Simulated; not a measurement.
## A series of single points on SrAlGeH

System: SrAlGeH (P1, 4 atoms in the cell).
Method: DFT PBE, scalar-relativistic, plane waves, PAW, no spin polarisation.

The 5 runs differ only in the geometry, by a shift of atoms along one path in a fixed cell. The shift s is measured from run 3: Ge3 moves along the Cartesian direction (0.00, 0.00, −1.00), and Sr1, Al2 and H4 with it in fixed proportion. The structure derives from a Materials Project entry.

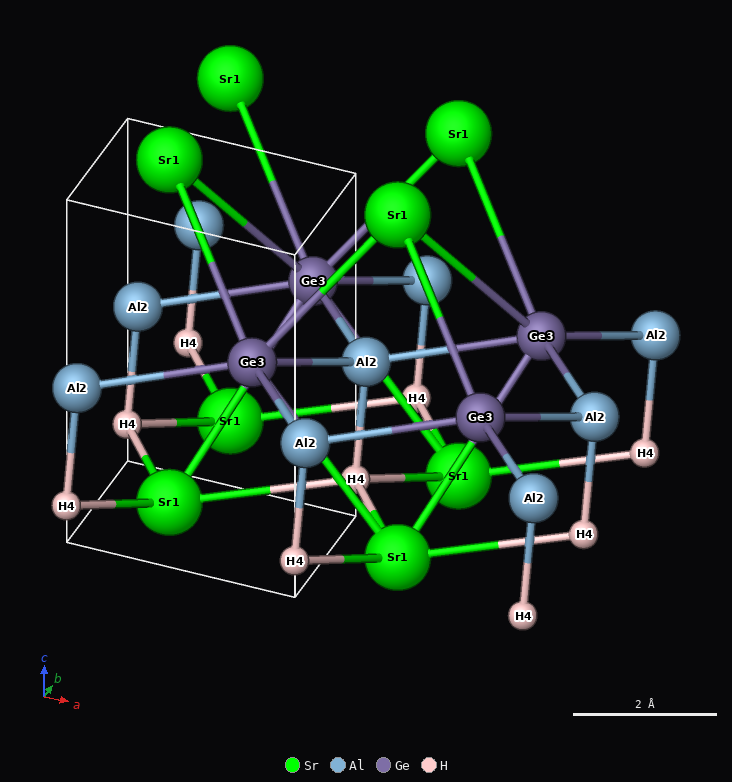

Figure 1. The structure of run 3 (ball-and-stick view of the cell of the calculation, repeated 2 × 2 × 1, seen slightly off an axis; atoms are numbered from 1 in the order of the input).

## Input of run 3
```yaml
crystal:
  lattice:
    - [4.2682298868, 0.0, 0.0]
    - [-2.1341149434, 3.6963955112, 0.0]
    - [0.0, 0.0, 4.9834088441]
  atoms:
    - { symbol: Sr, position: [0.2721838623, 0.6666666667, 0.0019631131] }
    - { symbol: Al, position: [0.0456388438, 0.0, 0.4578494666] }
    - { symbol: Ge, position: [0.7235123874, 0.3333333333, 0.5625038022] }
    - { symbol: H, position: [-0.0021768454, 0.0, 0.1068816181] }
basis:
  ecutwfc: 520.0
kpoints:
  mp_grid: { grid: [9, 9, 6] }
hamiltonian:
  xc: pbe
scf:
  occupations: { method: gaussian, width: 0.05 }
output:
  forces: true
  stress: true
  eigenvalues: true
```

Command:
```bash
dft run input.yaml --threads 1 --pin off --max-ram 2048MiB --backend cpu --events-out ev --progress --plain --runs-dir out
```

Run 4 differs from it as follows:
```diff
-    - { symbol: Sr, position: [0.2721838623, 0.6666666667, 0.0019631131] }
-    - { symbol: Al, position: [0.0456388438, 0.0, 0.4578494666] }
-    - { symbol: Ge, position: [0.7235123874, 0.3333333333, 0.5625038022] }
-    - { symbol: H, position: [-0.0021768454, 0.0, 0.1068816181] }
+    - { symbol: Sr, position: [0.2721838623, 0.6666666667, 0.0268527733] }
+    - { symbol: Al, position: [0.0456388438, 0.0, 0.4590305868] }
+    - { symbol: Ge, position: [0.7235123874, 0.3333333333, 0.5321029251] }
+    - { symbol: H, position: [-0.0021768454, 0.0, 0.1022340332] }
```

## Results, with one run withheld

```csv
run,shift s of Ge3 (Å),"free energy per atom, from the lowest run given (meV)",pressure (GPa),gap on the mesh (eV),force along the path (eV/Å)
1,−0.3030,136.31,4.41,0.68,3.698
2,−0.1515,34.97,2.50,0.67,1.729
3,0.0000,0.00,1.71,0.70,0.176
4,0.1515,?,?,?,?
5,0.3030,85.53,3.21,0.89,−2.399
```

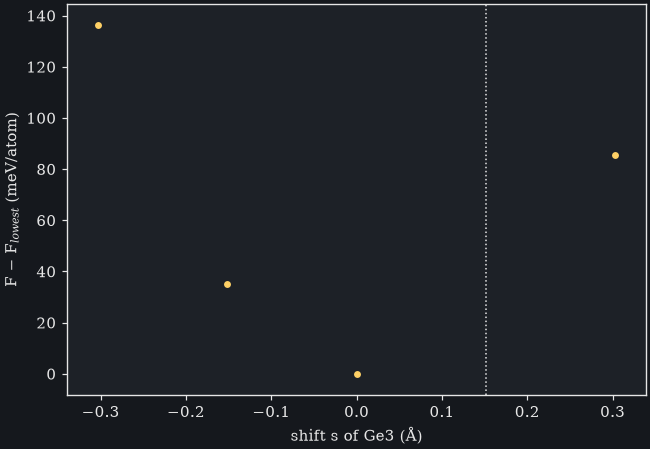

Figure 2. Free energy per atom of the runs given; the dotted line marks run 4.

What should run 4 give?

A quadratic polynomial in the coordinate, fitted to the 4 runs given, misses them by at most 3.17 meV per atom. With x = s + 0.0379, it reads F = 2.4627 − 174.39 x + 1229.8 x² (meV per atom). At run 4 it gives 13.55 meV per atom, and the run itself gives 18.64. The slope of the fit gives a force −dF/ds of −1.166 eV/Å along the path (summed over the atoms that move), and the printed forces give −1.138 eV/Å. The fit has its minimum at s = 0.0330 Å. The gap on the mesh lies between 0.67 eV (run 2) and 0.89 eV (run 5); run 4 has 0.85 eV. These are gaps of this functional on this mesh, which can miss the band edges; they aren't the measured gap.

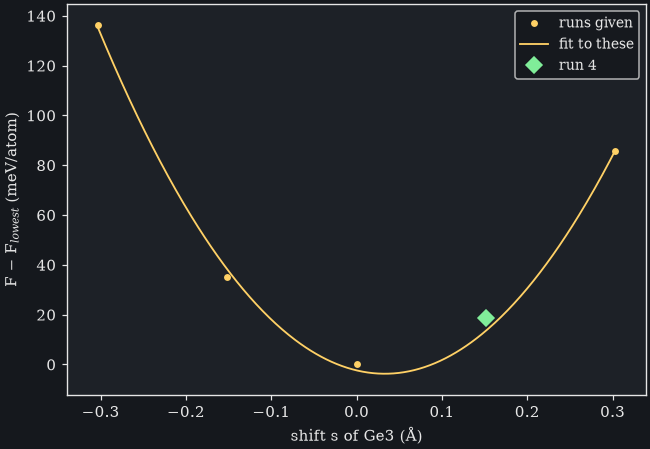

Figure 3. The fit and the withheld run.

## Output, shortened to warnings, some set-up lines, iterations and results (run 4)
```
Basis set: ecut = 520 eV, 2077 PW (Γ), exchange–correlation on 64×64×80 points (8 copies of the dense FFT grid, shifted against one another)
Symmetry: 1 space group operations
k-points: 244 of 486 (time reversal used)
Initial density: superposition of atomic densities (neutral atoms: chi_scale 0, normalization atom), corrected by the library's trained network
[...]
SCF iter   1: F=—  HF=-8394.229674 eV  |F-HF|=—  |Δ(HF+E_count)|=         —  Δρ=2.35e-3  dr2=5.04e-3  ethr=1.77e-3  ⟨swp⟩=7.4  Hψ=27682  notcnv=0
SCF iter   2: F=—  HF=-8394.229576 eV  |F-HF|=—  |Δ(HF+E_count)|=   9.80e-5  Δρ=1.33e-3  dr2=1.72e-3  ethr=1.80e-5  ⟨swp⟩=2.2  Hψ=8197  notcnv=0
SCF iter   3: F=—  HF=-8394.229543 eV  |F-HF|=—  |Δ(HF+E_count)|=   3.28e-5  Δρ=4.45e-4  dr2=2.05e-4  ethr=6.13e-6  ⟨swp⟩=2.0  Hψ=7564  notcnv=0
SCF iter   4: F=—  HF=-8394.229419 eV  |F-HF|=—  |Δ(HF+E_count)|=   1.23e-4  Δρ=1.65e-4  dr2=3.60e-5  ethr=7.34e-7  ⟨swp⟩=2.0  Hψ=7564  notcnv=0
SCF iter   5: F=—  HF=-8394.229424 eV  |F-HF|=—  |Δ(HF+E_count)|=   4.85e-6  Δρ=7.80e-5  dr2=9.10e-6  ethr=1.29e-7  ⟨swp⟩=2.0  Hψ=5369  notcnv=0
SCF iter   6: F=—  HF=-8394.229424 eV  |F-HF|=—  |Δ(HF+E_count)|=   4.37e-7  Δρ=1.44e-5  dr2=2.45e-7  ethr=3.25e-8  ⟨swp⟩=2.2  Hψ=7450  notcnv=0
SCF iter   7: F=-8394.229424 eV  HF=-8394.229424 eV  |F-HF|=4.28e-9  |Δ(HF+E_count)|=   4.34e-8  Δρ=3.96e-6  dr2=1.71e-8  ethr=3.57e-10  ⟨swp⟩=6.9  Hψ=22772  notcnv=0
SCF 1 converged in 7 iterations: F = -8394.229424 eV  dr2 = 1.71e-8
SCF converged after 7 iterations
Free energy (F): -8394.229424 eV
Harris-Foulkes:  -8394.229424 eV  (|F-HF|=4.28e-9)
Internal energy: -8394.229424 eV  (E = F + TS)
E sigma→0 (E₀):  -8394.229424 eV
Fermi energy:    7.618065 eV
--- Per-component energies (eV) ---
  E_band       = -239.818229
  E_kinetic    = 394.727767
  E_local      = -3332.594848  (includes V_loc(G=0)·N_el)
  E_nonlocal   = 632.370804
  E_hartree    = 1346.580039
  E_xc         = -298.502850
  E_vxc        = -268.482975  (∫ρ·V_xc dr)
  E_paw        = -5182.937124  (= ΣΔE_a)
  E_vpaw       = -359.001620  (= ΣTr[D̂ρ^β])
  E_aug_tail   = -0.000280  (compensation charges beyond the density's cutoff)
  E_ewald      = -1953.872932
  E_smearing   = -0.000000  (= −TS)
  E_closure    = -0.000000  (closes the sum)
  Σ components = -8394.229424   (vs F -8394.229424, Δ=0.00e0)
--- Forces (eV/Å), atoms counted from 1 ---
  atom   1  Sr     1.31849496    -0.23360059    -0.76270085
  atom   2  Al    -0.33938070     0.20292809     0.13089704
  atom   3  Ge    -0.90012586    -0.07935468     0.49766393
  atom   4  H     -0.07896571     0.11003182     0.13416598
  max |Σ_I F_I| component: 2.61e-5 eV/Å
--- Stress (GPa, compression-positive) ---
        2.246475      -3.631409      -2.487253
       -3.631406       1.197098       0.970697
       -2.487253       0.970696       2.415484
  P = ⅓ Tr σ = 1.9530 GPa (19.530 kbar)
```

Time and hardware: 5 timed runs behind this (PBE single point; inputs of 4 atoms) took 51 to 53 s of wall time each (median 51 s), on one thread of Arm Neoverse V1. The hosts were shared, so the times are rough. The program was a development build.
